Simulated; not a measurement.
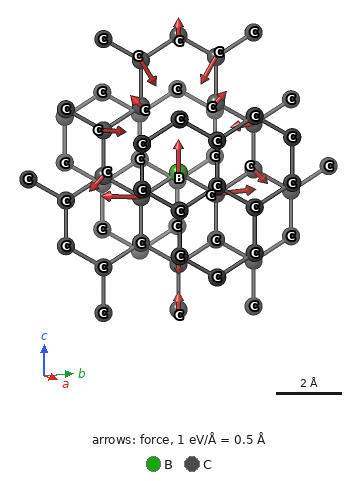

Starting geometry of a defect cell of composition BC₃₀ with the computed forces as red arrows. The picture is a ball-and-stick view of the atoms within 5.0 Å of the atom that moves most (axes of the conventional cell (2 times the calculation's cell) (origin shifted)), seen slightly off an axis. Lengths and directions refer to the drawn axes.

Case: B on a C site beside a C vacancy, charge +0, atoms relaxed.

All numbers below come from an electronic-structure code, DFT PBE+D3(BJ), scalar-relativistic, plane waves, PAW.

Input
```yaml
crystal:
  lattice:
    - [0.0, 0.0, 7.1348525476]
    - [-4.9294762873, 4.2690516923, 3.5674262738]
    - [-4.9294762874, -4.2690516922, 3.5674262738]
  atoms:
    - { symbol: B, position: [0.375, 0.5416666667, 0.7083333333] }
    - { symbol: C, position: [0.875, 0.5416666667, 0.7083333333] }
    - { symbol: C, position: [0.25, 0.9166666667, 0.5833333333] }
    - { symbol: C, position: [0.75, 0.9166666667, 0.5833333333] }
    - { symbol: C, position: [0.125, 0.2916666667, 0.4583333333] }
    - { symbol: C, position: [0.625, 0.2916666667, 0.4583333333] }
    - { symbol: C, position: [0.0, 0.6666666667, 0.3333333333] }
    - { symbol: C, position: [0.5, 0.6666666667, 0.3333333333] }
    - { symbol: C, position: [0.375, 0.0416666667, 0.2083333333] }
    - { symbol: C, position: [0.875, 0.0416666667, 0.2083333333] }
    - { symbol: C, position: [0.25, 0.4166666667, 0.0833333333] }
    - { symbol: C, position: [0.75, 0.4166666667, 0.0833333333] }
    - { symbol: C, position: [0.125, 0.7916666667, 0.9583333333] }
    - { symbol: C, position: [0.625, 0.7916666667, 0.9583333333] }
    - { symbol: C, position: [1.0, 0.1666666667, 0.8333333333] }
    - { symbol: C, position: [0.5, 0.1666666667, 0.8333333333] }
    - { symbol: C, position: [0.5, 0.3333333333, 0.6666666667] }
    - { symbol: C, position: [0.0, 0.3333333333, 0.6666666667] }
    - { symbol: C, position: [0.875, 0.7083333333, 0.5416666667] }
    - { symbol: C, position: [0.25, 0.0833333333, 0.4166666667] }
    - { symbol: C, position: [0.75, 0.0833333333, 0.4166666667] }
    - { symbol: C, position: [0.125, 0.4583333333, 0.2916666667] }
    - { symbol: C, position: [0.625, 0.4583333333, 0.2916666667] }
    - { symbol: C, position: [0.5, 0.8333333333, 0.1666666667] }
    - { symbol: C, position: [0.0, 0.8333333333, 0.1666666667] }
    - { symbol: C, position: [0.375, 0.2083333333, 0.0416666667] }
    - { symbol: C, position: [0.875, 0.2083333333, 0.0416666667] }
    - { symbol: C, position: [0.25, 0.5833333333, 0.9166666667] }
    - { symbol: C, position: [0.75, 0.5833333333, 0.9166666667] }
    - { symbol: C, position: [0.125, 0.9583333333, 0.7916666667] }
    - { symbol: C, position: [0.625, 0.9583333333, 0.7916666667] }
basis:
  ecutwfc: 420
  xc_grid: 2
kpoints:
  mp_grid: { grid: [4, 4, 4], shift: [0.0, 0.0, 0.0] }
hamiltonian:
  xc: pbe
  dispersion: d3bj
scf:
  occupations: { method: gaussian, width: 0.1 }
output:
  forces: true
  stress: false
  eigenvalues: true
  write_density: true
  write_potential: true
  elf: true
  volumetric_format: npy
relax:
  adjacent_minimum: "off"
  f_tol: 0.02
  max_steps: 60
```

Command:
```bash
dft run input.yaml --threads 4 --pin off --max-ram 8192MiB --backend cpu --events-out ev --progress --plain --runs-dir out
```

### Is this structure relaxed? If not, where do the atoms go?

It isn't relaxed: the largest force vector, on C atoms, is 2.67 eV/Å. The final displacements follow the starting forces only in part (cosine between the two patterns 0.60). Over 5 geometry steps the energy falls by 0.395 eV per cell of the calculation. The largest force component goes from 2.7 to 0.012 eV/Å. B1 moves most: 0.16 Å along +c. Largest moves by element: B 0.16 Å, C 0.05 Å. The cell doesn't change. Among the contacts that change: B1–C17 1.423 → 1.510 Å, C14–C24 1.423 → 1.447 Å, C13–C25 1.423 → 1.399 Å, C14–C31 1.423 → 1.435 Å. Bond angles that change, for instance: C17–B1–C28 120.0° → 113.2°, C20–C9–C24 120.0° → 115.7°, C8–C24–C9 120.0° → 123.9°. The run took 2.1 min on 4 threads of Arm Neoverse V1, with other jobs on the host, peak memory 1.1 GiB.

Limits of the set-up: the periodic images lie only 7.1 Å apart, so the values are limited by the cell's size.
